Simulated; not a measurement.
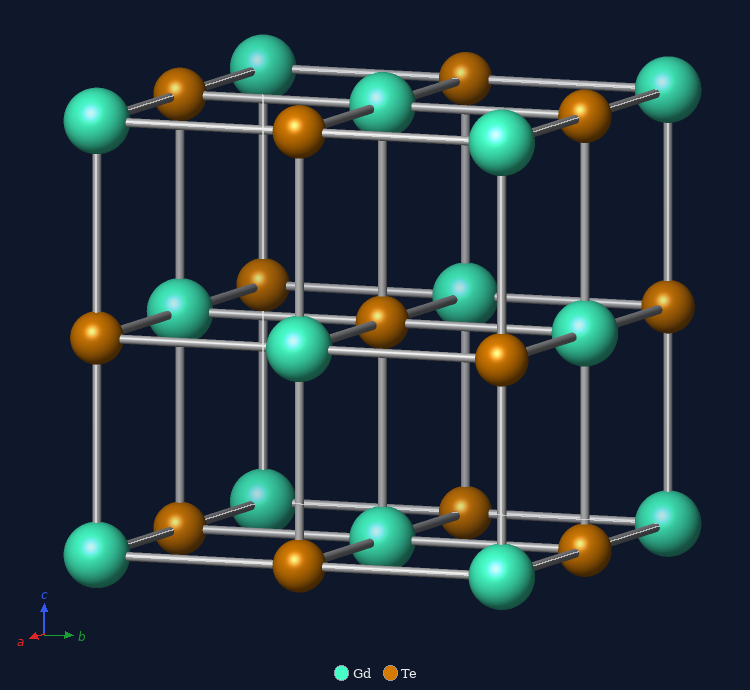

Ball-and-stick drawing of the structure, looking slightly off an axis. The parallelepiped is the conventional unit cell.

Q: Count the atoms and give the formula.

A: GdTe. The cell holds 4 Gd, 4 Te, counting shared atoms by their share.

Q: Identify the Bravais lattice.

A: Face-centred cubic.

Q: What kind of network do the bonds form?

A: The bonds build a three-dimensional framework.

Provenance: a structure listed in the Materials Project. Earlier steps of the study may have refined or changed the cell and positions. It went into a calculation with the program.

Time and hardware: a run of the calculation behind this took 31 s (wall time) on 2 threads of Arm Neoverse V2. Shared host; development build.
